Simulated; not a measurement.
**GW calculation of MgTe**

The run: GW calculation of MgTe (2 atoms in the cell). Method and program: DFT, HSE06, plane waves, PAW, no spin polarisation (unnamed code).

The structure derives from a Materials Project entry. The geometry comes from this level: r2SCAN. It belongs to a series of runs on one base structure; here: G0W0 settings. Figures and captions count atoms from 1; the log counts them from 0 in places.

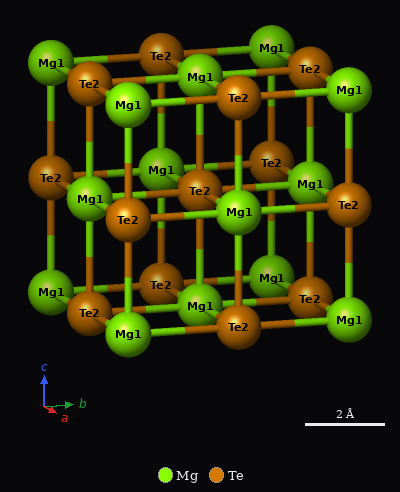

Figure 1. The structure as given in the input (ball-and-stick view of the cell 4 times as large as that of the calculation, set on its symmetry axes, seen slightly off an axis; atoms are numbered from 1 in the order of the input). An atom can appear more than once, as a periodic image.

## Key numbers

| quantity | value |
| --- | --- |
| outcome | converged |
| space group (tolerance 0.01 Å) | Fm-3m (225) |
| electrons treated | 26 |
| free energy | −8910.2614 eV |
| Fermi energy | 7.214 eV |
| gap on the k-point mesh | 1.07 eV |
| quasiparticle gap on the mesh | 1.21 eV |
| hardware | 4 threads of Arm Neoverse N1, 98 GiB of memory available, shared host |
| wall time | 19 s (CPU time 60 s) |
| peak memory | 0.7 GiB |

Settings noted for this run: G0W0 settings. The GW levels are not extrapolated in basis or mesh.

## The input
```yaml
crystal:
  lattice:
    - [0.0, 2.9754143506, 2.9754143506]
    - [2.9754143506, 0.0, 2.9754143506]
    - [2.9754143506, 2.9754143506, 0.0]
  atoms:
    - { symbol: Mg, position: [0.0, 0.0, 0.0] }
    - { symbol: Te, position: [0.5, 0.5, 0.5] }
kpoints:
  mp_grid: { grid: [4, 4, 4] }
hamiltonian:
  xc: hse06
scf:
  occupations: { method: fixed }
gw:
  n_empty_bands: 15
  ecut_chi: 60
  qp_bands: [v1, c1]
  qp_kpoints: band_edges
  screening: { model: contour_deformation }
```

Run as:
```bash
dft run input.yaml --threads 4 --pin off --max-ram 4608MiB --backend cpu --events-out ev --progress --plain --runs-dir out
```

## What the program printed
```
Engine: dft, aarch64-unknown-linux-gnu
Pseudopotentials: kind: paw
Pseudopotential: Mg, paw, valence charge 10, recommended cutoff 420 eV (normal), Mg.paw
Pseudopotential: Te, paw, valence charge 16, recommended cutoff 420 eV (normal), Te.paw
Functional definition: HSE06
  parameter a = 0.25
  parameter omega = 0.11/bohr
  exchange = pbe_x - a*pbe_x_sr(omega) + a*exact_x_sr(omega)
  correlation = pbe_c
davidson cushion auto → on  (no smearing: the cushion is to keep the highest requested band from converging to the state above it; pin scf.eigensolver.cushion to override)
Crystal: 2 atoms, lattice volume = 52.683 Å³
Basis set: ecut = 420 eV, 965 PW (Γ)
Bands: 17, of which v1, the nominal top of the filled ones, is band 13 counted from 1 (12 counted from 0)
Symmetry: 48 space group operations
Space group: Fm-3m (ITA 225), of the structure as read, at distance tolerance 3.7e-5 Å
k-points: 8 of 64
Non-local potential: Mg, projectors of the file, l = 0: 3, l = 1: 2, l = 2: 1
Non-local potential: Te, projectors of the file, l = 0: 2, l = 1: 2, l = 2: 2, l = 3: 2
PAW form: soft (Blöchl's): semilocal exchange-correlation on the pseudo side does not see the compensation charge
PAW frozen core: Mg, regenerated for the run's functional, and the local potential with it (the file was generated under x = pbe(κ = 0.804, μ = 0.2195149727645171), c = pbe(β = 0.06672455060314922))
PAW frozen core: Te, regenerated for the run's functional, and the local potential with it (the file was generated under x = pbe(κ = 0.804, μ = 0.2195149727645171), c = pbe(β = 0.06672455060314922))
PAW one-centre angular grid: Mg, 110 points (default); XC on 96 Gauss nodes
PAW one-centre angular grid: Te, 590 points (default); XC on 64 Gauss nodes
Initial density: superposition of atomic densities (neutral atoms: chi_scale 0, normalization atom), corrected by the library's trained network
Initial wavefunctions: pseudopotential atomic-orbital guess
Functional: x = pbe(κ = 0.804, μ = 0.2195149727645171), c = pbe(β = 0.06672455060314922), warm-up for x = pbe(κ = 0.804, μ = 0.2195149727645171) + 0.25 (exact − pbe) at short range (hse, ω = 0.20786987370883472 Å⁻¹), c = pbe(β = 0.06672455060314922); HSE06 as pw.x's `hse` composes it (authors' and Libxc's form: `xc: wpbeh`)
SCF iter   1: F=—  HF=-8905.296454 eV  |F-HF|=—  |Δ(HF+E_count)|=         —  Δρ=5.27e-4  dr2=1.40e-4  ethr=1.77e-3  ⟨swp⟩=9.8  Hψ=651  notcnv=0
preconditioner: auto → none  [insulator: Δε(μ)=0.422 eV  Ē_g=9.443 eV  n_scr=14 (ndim 8)  ℏωp=14.5 eV  f_vac=0.000]
SCF iter   2: F=—  HF=-8905.296763 eV  |F-HF|=—  |Δ(HF+E_count)|=   3.09e-4  Δρ=2.62e-4  dr2=3.08e-5  ethr=5.38e-7  ⟨swp⟩=6.1  Hψ=529  notcnv=0  defer=4
iter 3 solved again at ethr=4.24e-9 eV; its pass at ethr=1.19e-7 eV (dr2=1.10e-6 eV) is discarded
SCF iter   3: F=-8905.296817 eV  HF=-8905.296817 eV  |F-HF|=1.88e-7  |Δ(HF+E_count)|=   5.46e-5  Δρ=4.11e-5  dr2=1.09e-6  ethr=4.24e-9  ⟨swp⟩=3.1  Hψ=690  notcnv=0  defer=2
SCF 1 stopped early in 3 iterations: F = -8905.296817 eV  dr2 = 1.09e-6
  greatest PAW one-centre occupation: 1.000 electrons in one spin orbital (limit 2), on the Mg atom at site 0 (counted from 0), in its partial waves of l = 0
Initial density: handed on by an earlier stage of this run
Initial wavefunctions: those handed on with the density
Functional: x = pbe(κ = 0.804, μ = 0.2195149727645171) + 0.25 (exact − pbe) at short range (hse, ω = 0.20786987370883472 Å⁻¹), c = pbe(β = 0.06672455060314922); HSE06 as pw.x's `hse` composes it (authors' and Libxc's form: `xc: wpbeh`)
Exchange kernel: α = 0.2500, screened, ω = 0.2079 Å⁻¹, Wigner–Seitz truncation, v(0) = 1033.1466 eV·Å³, q-mesh 4×4×4, nearest image of the exchange supercell L = 16.83 Å, pair-density grid 15×15×15, without the augmentation charges, whose exchange is taken in its separable form by FFT convolution over the k-point mesh (sized by the pseudopotential files, 24×24×24 at the most), smooth part of the exact exchange by density-matrix convolution
Frozen-core exchange: fock
SCF iter   1: F=—  HF=-8910.260828 eV  |F-HF|=—  |Δ(HF+E_count)|=         —  Δρ=3.54e-3  dr2=4.92e-3  ethr=4.20e-8  ⟨swp⟩=8.1  Hψ=806  notcnv=0
preconditioner: auto → none  [insulator: Δε(μ)=1.070 eV  Ē_g=10.694 eV  n_scr=14 (ndim 8)  ℏωp=14.5 eV  f_vac=0.000]
SCF iter   2: F=—  HF=-8910.258481 eV  |F-HF|=—  |Δ(HF+E_count)|=   2.35e-3  Δρ=1.34e-3  dr2=8.35e-4  ethr=4.20e-8  ⟨swp⟩=5.0  Hψ=592  notcnv=0
SCF iter   3: F=—  HF=-8910.261366 eV  |F-HF|=—  |Δ(HF+E_count)|=   2.89e-3  Δρ=6.03e-4  dr2=1.51e-4  ethr=4.20e-8  ⟨swp⟩=4.8  Hψ=575  notcnv=0
SCF iter   4: F=—  HF=-8910.261323 eV  |F-HF|=—  |Δ(HF+E_count)|=   4.28e-5  Δρ=1.22e-4  dr2=6.79e-6  ethr=4.20e-8  ⟨swp⟩=4.0  Hψ=419  notcnv=0
SCF iter   5: F=-8910.261347 eV  HF=-8910.261347 eV  |F-HF|=3.10e-8  |Δ(HF+E_count)|=   2.36e-5  Δρ=3.14e-5  dr2=4.80e-7  ethr=1.61e-8  ⟨swp⟩=4.0  Hψ=385  notcnv=0
SCF 2 stopped early in 5 iterations: F = -8910.261347 eV  dr2 = 4.80e-7
hybrid outer 1: dexx = +3.316e-3 eV, tail = 6.53e-5 eV
Exchange kernel: α = 0.2500, screened, ω = 0.2079 Å⁻¹, Wigner–Seitz truncation, v(0) = 1033.1466 eV·Å³, q-mesh 4×4×4, nearest image of the exchange supercell L = 16.83 Å, pair-density grid 15×15×15, without the augmentation charges, whose exchange is taken in its separable form by FFT convolution over the k-point mesh (sized by the pseudopotential files, 24×24×24 at the most), smooth part of the exact exchange by density-matrix convolution
Frozen-core exchange: fock
SCF iter   1: F=—  HF=-8910.261364 eV  |F-HF|=—  |Δ(HF+E_count)|=         —  Δρ=3.38e-5  dr2=8.85e-7  ethr=1.26e-6  ⟨swp⟩=2.1  Hψ=305  notcnv=0
preconditioner: auto → none  [insulator: Δε(μ)=1.073 eV  Ē_g=10.686 eV  n_scr=14 (ndim 8)  ℏωp=14.5 eV  f_vac=0.000]
iter 2 solved again at ethr=8.78e-11 eV; its pass at ethr=3.31e-9 eV (dr2=2.28e-8 eV) is discarded
SCF iter   2: F=-8910.261364 eV  HF=-8910.261364 eV  |F-HF|=1.96e-8  |Δ(HF+E_count)|=   3.70e-7  Δρ=9.41e-6  dr2=3.52e-8  ethr=8.78e-11  ⟨swp⟩=2.6  Hψ=756  notcnv=0
SCF 3 converged in 2 iterations: F = -8910.261364 eV  dr2 = 3.52e-8
```

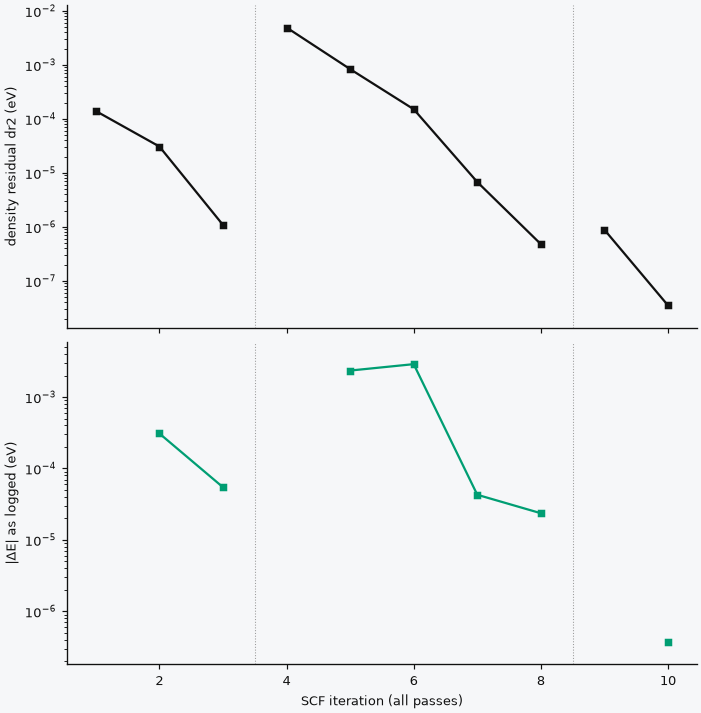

Figure 2. Convergence of the self-consistent field: density residual dr2 and size of the energy change against the SCF iteration. The run starts with a semilocal functional; after that each stretch between dotted lines is one SCF of the hybrid functional between two exact rebuilds of the exchange operator by the outer loop. Early passes are stopped at a loose threshold. The passes take 3, 5 and 2 iterations.

```
hybrid outer 2: dexx = +1.157e-7 eV, tail = 1.08e-7 eV, Δε = 3.38e-3 eV (about 3.88e-4 eV left of the loop's levels)
NSCF: frozen V_eff on 8 k-points
Exchange-term sweep: 0 of 8 (spin, k) points
Exchange-term sweep: 1 of 8 (spin, k) points
Exchange-term sweep: 2 of 8 (spin, k) points
Exchange-term sweep: 3 of 8 (spin, k) points
Exchange-term sweep: 4 of 8 (spin, k) points
Exchange-term sweep: 5 of 8 (spin, k) points
Exchange-term sweep: 6 of 8 (spin, k) points
Exchange-term sweep: 7 of 8 (spin, k) points
Exchange-term sweep: 8 of 8 (spin, k) points
G₀W₀ screening: q 1/8
G₀W₀ screening: q 2/8 (q-point 5)
G₀W₀ screening: q 3/8 (q-point 6)
G₀W₀ screening: q 4/8 (q-point 2)
G₀W₀ screening: q 5/8 (q-point 4)
G₀W₀ screening: q 6/8 (q-point 8)
G₀W₀ screening: q 7/8 (q-point 3)
G₀W₀ screening: q 8/8 (q-point 7)
G₀W₀ self-energy: k 1/5
G₀W₀ self-energy: k 2/5
G₀W₀ self-energy: k 3/5
G₀W₀ self-energy: k 4/5
G₀W₀ self-energy: k 5/5
NSCF: frozen V_eff on 1 k-points
hybrid SCF converged: 2 outer / 7 inner (+3 warm-up), last move |dexx| = 1.16e-7 eV, tail = 1.08e-7 eV
Stability not checked: this state was not tested for a lower state beside it, because the functional holds exact exchange (a hybrid, or Hartree-Fock), whose exchange loop this test does not read (fock_operator; see scf.lower_state_search)
Free energy (F): -8910.261364 eV
Frozen-core exchange: fock
Harris-Foulkes:  -8910.261364 eV  (|F-HF|=1.96e-8)
Internal energy: -8910.261364 eV  (E = F + TS)
E sigma→0 (E₀):  -8910.261364 eV
Fermi energy:    7.214079 eV
--- Per-component energies (eV) ---
  E_band       = -668.983825
  E_kinetic    = 257.356748
  E_local      = -2791.202881  (includes V_loc(G=0)·N_el)
  E_nonlocal   = -216.470983
  E_hartree    = 1351.747527
  E_xc         = -124.512078
  E_vxc        = -114.924742  (∫ρ·V_xc dr)
  E_exx        = -96.637209  (= α·E_x^exact, valence–valence)
  E_paw        = -4893.633320  (= ΣΔE_a)
  E_vpaw       = -313.965701  (= ΣTr[D̂ρ^β])
  E_aug_tail   = -0.000174  (compensation charges beyond the density's cutoff)
  E_ewald      = -2396.693404
  E_core_change = -0.215590  (= ΣΔE_core)
  E_smearing   = -0.000000  (= −TS)
  E_closure    = -0.000000  (closes the sum)
  Σ components = -8910.261364   (vs F -8910.261364, Δ=0.00e0)
--- Band table (eV; the first three rows and the last of 8) ---
  k-point 0: bands = ["-74.1574", "-39.0514", "-39.0514", "-39.0514", "-30.7353", "-30.7353", "-30.7230", "-30.7230", "-30.7230", "-5.2826", "7.2141", "7.2141", "7.2141", "10.2667", "14.0557"]
  k-point 1: bands = ["-74.1574", "-39.0521", "-39.0515", "-39.0515", "-30.7351", "-30.7351", "-30.7226", "-30.7223", "-30.7223", "-4.7395", "4.0628", "6.9082", "6.9082", "11.4648", "13.4505"]
  k-point 2: bands = ["-74.1574", "-39.0528", "-39.0517", "-39.0517", "-30.7349", "-30.7349", "-30.7222", "-30.7215", "-30.7215", "-3.9915", "1.9337", "6.6585", "6.6585", "11.1530", "12.4641"]
  k-point 7: bands = ["-74.1573", "-39.0524", "-39.0524", "-39.0520", "-30.7356", "-30.7343", "-30.7220", "-30.7220", "-30.7202", "-3.5593", "3.7086", "3.7086", "4.3224", "11.2209", "13.4058"]
  guard bands above this table: 2 of the run's 17 bands. The solve was not asked for them (output.publish_guard_bands: true or output.eigenvalues: true publishes all)
--- G₀W₀: contour deformation, 7 samples at zero and on the imaginary axis and 1 off it, 64 q-points, 15 empty bands' worth ---
  eigenvalues of the whole cell's RPA ε∞ on this k-mesh (on a slab, of 1 + 4πα/V) = 8.8467, 8.8467, 8.8467; static W/v taken at q = 0 is 0.113037
  bands read: the sum over 28 bands ends inside a degenerate multiplet in 1 slot, whose members it reads at an even weight; the widest, k=0: bands 28 to 30 (counted from 1) at 1/3 each
  gw.qp_kpoints: band_edges: 5 of 8 stored k-points solved, in 1 pass; an edge of the gap read off the rows below is read off those points alone
    valence top: of the k-points left out ik 5 came nearest to being solved in a further pass, in band 13 (counted from 1, as in the quasiparticle table): it holds the edge there only if its correction is more favourable than any solved in that band by at least 0.618 eV; those differ by 0.167 eV
    conduction bottom: of the k-points left out ik 3 came nearest to being solved in a further pass, in band 14 (counted from 1, as in the quasiparticle table): it holds the edge there only if its correction is more favourable than any solved in that band by at least 2.292 eV; those differ by 0.282 eV
    ik  band        ε_KS         Σx   Σc(E_QP)       V_xc       Z   E_QP_lin       E_QP  E_QP is
     0    13      7.2141   -15.9700     2.1043   -14.3720  0.8000     7.7180     7.7204  root
     0    14     10.2667    -8.2429    -3.2259   -12.3840  0.8116    11.1920    11.1819  root
     1    13      6.9082   -15.7210     2.1336   -14.0661  0.7982     7.3846     7.3869  root
     1    14     11.4648    -6.4947    -3.2855   -10.5243  0.8086    12.2159    12.2088  root
     2    13      6.6585   -15.6077     2.1888   -13.8791  0.7962     7.1166     7.1188  root
     2    14     11.1530    -5.9822    -3.2163    -9.8682  0.8125    11.8281    11.8227  root
     4    13      5.8303   -15.2134     2.2951   -13.2970  0.7874     6.2074     6.2091  root
     4    14     10.0812    -6.2531    -3.0695    -9.9560  0.8067    10.7192    10.7146  root
     6    13      5.2371   -15.1420     2.4348   -13.0462  0.7793     5.5745     5.5762  root
     6    14      8.2864    -6.7262    -2.7658   -10.1332  0.8088     8.9312     8.9275  root
```

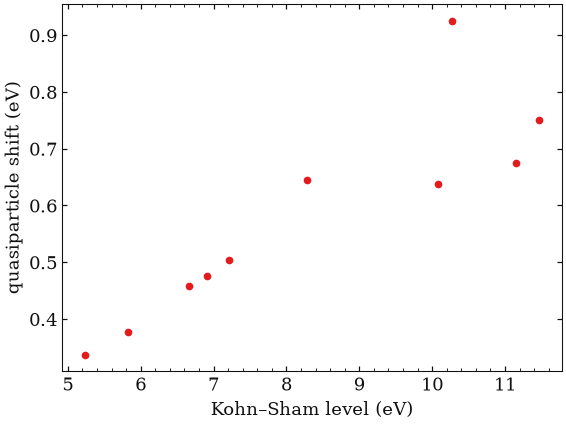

Figure 3. Quasiparticle corrections (linearised) against the Kohn–Sham levels, for the bands and k-points computed. On this mesh the gap goes from 1.07 to 1.21 eV.
